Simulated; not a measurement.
Single-point calculation, with input and output: CF4

- system: CF4 (molecule in a box, 5 atoms in the cell)
- method: DFT PBE+D3(BJ), scalar-relativistic, plane waves, PAW, no spin polarisation

The structure derives from an entry of the Crystallography Open Database. It belongs to a series of runs on one base structure; here: the molecular layer at its places in the relaxed adsorbed structure. Figures and captions count atoms from 1; the log counts them from 0 in places.

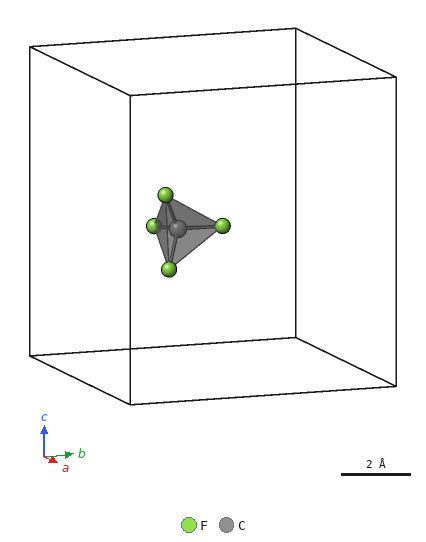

**Figure 1.** The structure (polyhedral view of the cell of the calculation, with the vacuum cut short, seen slightly off an axis; polyhedra are completed across the faces of the cell).

Input:
```yaml
crystal:
  lattice:
    - [8.289455288, 0.0, 0.0]
    - [0.0, 8.289455288, 0.0]
    - [0.0, 0.0, 26.0117300465]
  atoms:
    - { symbol: F, position: [0.5236746574, 0.2697002384, 0.6668740249] }
    - { symbol: C, position: [0.6808565794, 0.2999322109, 0.6717787397] }
    - { symbol: F, position: [0.7362168453, 0.2323997398, 0.7149130598] }
    - { symbol: F, position: [0.760386384, 0.2366340669, 0.6313885881] }
    - { symbol: F, position: [0.7059237448, 0.4586288689, 0.6732511989] }
basis:
  ecutwfc: 420
kpoints:
  mp_grid: { grid: [2, 2, 1] }
hamiltonian:
  xc: pbe
  dispersion: d3bj
scf:
  occupations: { method: gaussian, width: 0.05 }
output:
  forces: true
  eigenvalues: true
  write_density: true
  volumetric_format: npy
efield:
  axis: 3
  dipole_correction: true
  ramp_width: 0.04
```

Launched with:
```bash
dft run input.yaml --threads 4 --pin off --max-ram 10240MiB --backend cpu --events-out ev --progress --plain --runs-dir out
```

The program's output:
```
Engine: dft, aarch64-unknown-linux-gnu
Pseudopotentials: kind: paw
Pseudopotential: F, paw, valence charge 7, recommended cutoff 420 eV (normal), F.paw
Pseudopotential: C, paw, valence charge 4, recommended cutoff 420 eV (normal), C.paw
Functional definition: PBE
  parameter kappa = 0.804
  parameter beta = 0.06672455060314922
  exchange = pbe_x(kappa = kappa, mu = beta*pi^2/3)
  correlation = pbe_c(beta = beta)
Crystal: 5 atoms, lattice volume = 1787.398 Å³
Basis set: ecut = 420 eV, 34943 PW (Γ), exchange–correlation on 120×120×360 points (8 copies of the dense FFT grid, shifted against one another)
Bands: 21, of which v1, the nominal top of the filled ones, is band 16 counted from 1 (15 counted from 0)
Symmetry: 1 space group operations
Space group: P1 (ITA 1), of the structure as read, at distance tolerance 1.2e-4 Å
k-points: 4
Non-local potential: F, projectors of the file, l = 0: 2, l = 1: 2, l = 2: 1
Non-local potential: C, projectors of the file, l = 0: 2, l = 1: 2, l = 2: 1
PAW form: soft (Blöchl's): semilocal exchange-correlation on the pseudo side does not see the compensation charge
PAW one-centre angular grid: F, 110 points (default); XC on 64 Gauss nodes
PAW one-centre angular grid: C, 110 points (default); XC on 64 Gauss nodes
Initial density: superposition of atomic densities (neutral atoms: chi_scale 0, normalization atom), corrected by the library's trained network
Initial wavefunctions: pseudopotential atomic-orbital guess
Functional: x = pbe(κ = 0.804, μ = 0.2195149727645171), c = pbe(β = 0.06672455060314922)
SCF iter   1: F=—  HF=-3482.740107 eV  |F-HF|=—  |Δ(HF+E_count)|=         —  Δρ=7.74e-4  dr2=5.57e-3  ethr=1.77e-3  p=0.010 e·Å  D=1.02e-3 V/Å  ΔV_dip=-0.03 eV  dr2_dipole=3.03e-8  V_vac-E_F(+/−)=5.63/5.66 eV  ⟨swp⟩=7.5  Hψ=470  notcnv=0
efield: sawtooth ramp at fractional position 0.1532 (placed from the atoms, in the widest stretch of the axis that holds none; the zero of the levels goes with the place), width 0.0400; the density the first Hamiltonian is built on has a dipole p = 0.010 e·Å; the dipole correction subtracts the counter field D = 1.02e-3 V/Å, which shifts the + side's vacuum level by -0.03 eV against the − side's; the planar-averaged density in the ramp window peaks in size at 4.4e-7 e/Å³
preconditioner: auto → Resta (q_TF=auto, 1.395 Å⁻¹)  ε∞=1.1  [insulator: Δε(μ)=9.689 eV  Ē_g=13.299 eV  σ=0.050 eV  W_gap=1.00  n_scr=74 (ndim 8)  ℏωp=4.3 eV  f_vac=0.935  D(μ)=0.00/eV (n_scr^D=0)  ε∞_Penn≈1.1  vacuum switching on, ρ_ref=1.3e-2 e/Å³]
SCF iter   2: F=—  HF=-3482.741935 eV  |F-HF|=—  |Δ(HF+E_count)|=   1.83e-3  Δρ=4.04e-4  dr2=1.15e-3  ethr=1.74e-5  p=0.010 e·Å  D=1.05e-3 V/Å  ΔV_dip=-0.03 eV  dr2_dipole=1.92e-9  V_vac-E_F(+/−)=5.57/5.60 eV  ⟨swp⟩=2.8  Hψ=200  notcnv=0  defer=3
SCF iter   3: F=—  HF=-3482.742409 eV  |F-HF|=—  |Δ(HF+E_count)|=   4.74e-4  Δρ=1.62e-4  dr2=1.67e-4  ethr=3.61e-6  p=0.010 e·Å  D=1.04e-3 V/Å  ΔV_dip=-0.03 eV  dr2_dipole=3.16e-10  V_vac-E_F(+/−)=5.57/5.60 eV  ⟨swp⟩=2.2  Hψ=149  notcnv=0  defer=4
SCF iter   4: F=—  HF=-3482.743211 eV  |F-HF|=—  |Δ(HF+E_count)|=   8.02e-4  Δρ=3.93e-5  dr2=1.46e-5  ethr=5.22e-7  p=0.010 e·Å  D=1.05e-3 V/Å  ΔV_dip=-0.03 eV  dr2_dipole=9.92e-11  V_vac-E_F(+/−)=5.57/5.60 eV  ⟨swp⟩=4.5  Hψ=200  notcnv=0  defer=4
SCF iter   5: F=—  HF=-3482.743418 eV  |F-HF|=—  |Δ(HF+E_count)|=   2.07e-4  Δρ=8.62e-6  dr2=7.15e-7  ethr=4.57e-8  p=0.010 e·Å  D=1.05e-3 V/Å  ΔV_dip=-0.03 eV  dr2_dipole=4.40e-13  V_vac-E_F(+/−)=5.58/5.61 eV  ⟨swp⟩=3.0  Hψ=163  notcnv=0  defer=4
SCF iter   6: F=-3482.743440 eV  HF=-3482.743440 eV  |F-HF|=5.60e-8  |Δ(HF+E_count)|=   2.19e-5  Δρ=3.16e-6  dr2=9.26e-8  ethr=3.13e-10  p=0.010 e·Å  D=1.05e-3 V/Å  ΔV_dip=-0.03 eV  dr2_dipole=7.00e-11  V_vac-E_F(+/−)=5.58/5.61 eV  ⟨swp⟩=16.8  Hψ=585  notcnv=0
SCF 1 converged in 6 iterations: F = -3482.743440 eV  dr2 = 9.26e-8
  greatest PAW one-centre occupation: 0.934 electrons in one spin orbital (limit 2), on the F atom at site 4 (counted from 0), in its partial waves of l = 0
SCF converged after 6 iterations
Free energy (F): -3482.743440 eV
Harris-Foulkes:  -3482.743440 eV  (|F-HF|=5.60e-8)
Internal energy: -3482.743440 eV  (E = F + TS)
E sigma→0 (E₀):  -3482.743440 eV
Fermi energy:    -5.327532 eV
Dipole field:    D = 0.001042 V/Å  (p = 0.010290 e·Å, saw-weighted, corrected)
Work function:   Φ+ = 5.5834 eV   Φ− = 5.6105 eV
Levels:          The Fermi level and band energies are counted from a zero that moves with the ramp; work functions are not
--- Per-component energies (eV) ---
  E_band       = -564.469409
  E_kinetic    = 910.641691
  E_local      = -11090.523218  (includes V_loc(G=0)·N_el)
  E_nonlocal   = 318.344821
  E_hartree    = 5015.069736
  E_xc         = -362.762705
  E_vxc        = -462.928320  (∫ρ·V_xc dr)
  E_paw        = -900.644839  (= ΣΔE_a)
  E_vpaw       = -270.153142  (= ΣTr[D̂ρ^β])
  E_aug_tail   = 0.008187  (compensation charges beyond the density's cutoff)
  E_efield     = 0.000005  (sawtooth field / dipole correction)
  E_vefield    = 0.001331  (∫n·V_field dr)
  E_ewald      = 2627.172818
  E_disp       = -0.049935  (pairwise vdW)
  E_smearing   = -0.000000  (= −TS)
  E_closure    = 0.000000  (closes the sum)
  Σ components = -3482.743440   (vs F -3482.743440, Δ=0.00e0)
--- Forces (eV/Å), atoms counted from 1 ---
  atom   1  F     -0.07606604     0.01952096     0.01188769
  atom   2  C      0.28248777    -0.25122942    -0.26846784
  atom   3  F     -0.02929906     0.00766780     0.07080175
  atom   4  F     -0.15128961     0.12460031     0.17534182
  atom   5  F     -0.02579539     0.09943549     0.01028419
  max |Σ_I F_I| component: 1.52e-4 eV/Å
--- Band table (eV) ---
  k-point 0: bands = ["-34.4015", "-31.5773", "-31.5375", "-31.3725", "-18.0367", "-15.6362", "-15.6215", "-15.5681", "-11.9124", "-11.9085", "-11.4004", "-11.3910", "-11.3778", "-10.2026", "-10.1534", "-10.1369", "-0.5186", "0.2669", "0.3201", "0.8600", "0.9281"]
  k-point 1: bands = ["-34.4015", "-31.5773", "-31.5375", "-31.3725", "-18.0367", "-15.6361", "-15.6215", "-15.5681", "-11.9124", "-11.9086", "-11.4006", "-11.3913", "-11.3778", "-10.2026", "-10.1533", "-10.1369", "-0.1287", "0.2996", "0.7161", "0.8625", "0.8717"]
  k-point 2: bands = ["-34.4015", "-31.5773", "-31.5375", "-31.3725", "-18.0367", "-15.6361", "-15.6215", "-15.5681", "-11.9124", "-11.9086", "-11.4007", "-11.3912", "-11.3779", "-10.2026", "-10.1534", "-10.1369", "-0.1286", "0.3000", "0.7167", "0.8624", "0.8711"]
  k-point 3: bands = ["-34.4015", "-31.5773", "-31.5375", "-31.3725", "-18.0367", "-15.6361", "-15.6215", "-15.5681", "-11.9124", "-11.9086", "-11.4009", "-11.3915", "-11.3779", "-10.2026", "-10.1533", "-10.1368", "0.2955", "0.6596", "0.6650", "1.0351", "1.1262"]
```

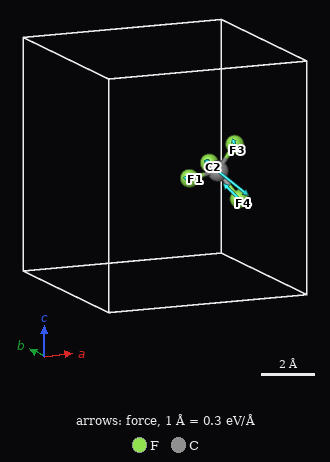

**Figure 2.** Forces on the atoms as teal arrows (ball-and-stick view of the cell of the calculation, with the vacuum cut short, seen slightly off an axis; atoms are numbered from 1 in the order of the input). The largest act on C2 (0.46 eV/Å); F4 (0.26 eV/Å). The geometry is not a stationary point of this energy.

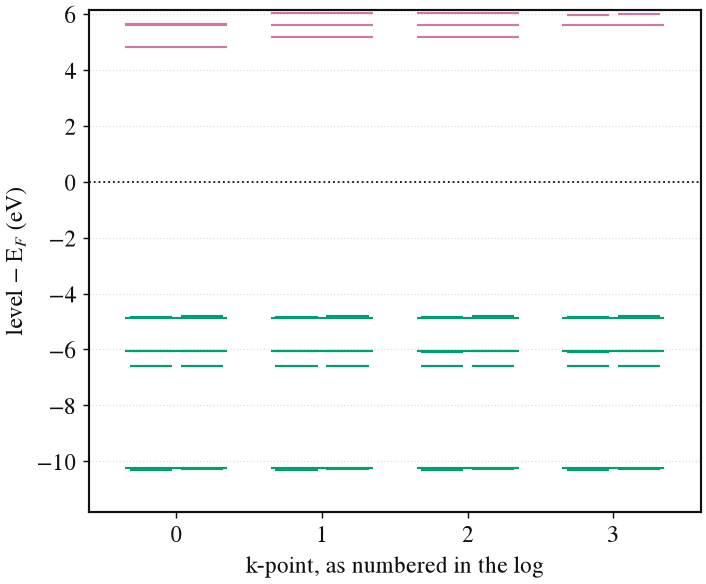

**Figure 3.** Kohn–Sham levels near the Fermi level (dotted) at the few k-points that the log prints; levels within 0.02 eV of each other stand side by side. Among these points the highest filled and lowest empty levels are 9.62 eV apart, which is the gap on the mesh.

Summary:

- outcome: converged
- electrons treated: 32
- free energy: −3482.7434 eV
- Fermi energy: −5.328 eV
- gap on the k-point mesh: 9.62 eV
- largest force (length of the vector): 0.464 eV/Å
- hardware: 4 threads of Arm Neoverse V2, 24 GiB of memory available, shared host
- wall time: 3 s (CPU time 11 s)
- peak memory: 1.5 GiB
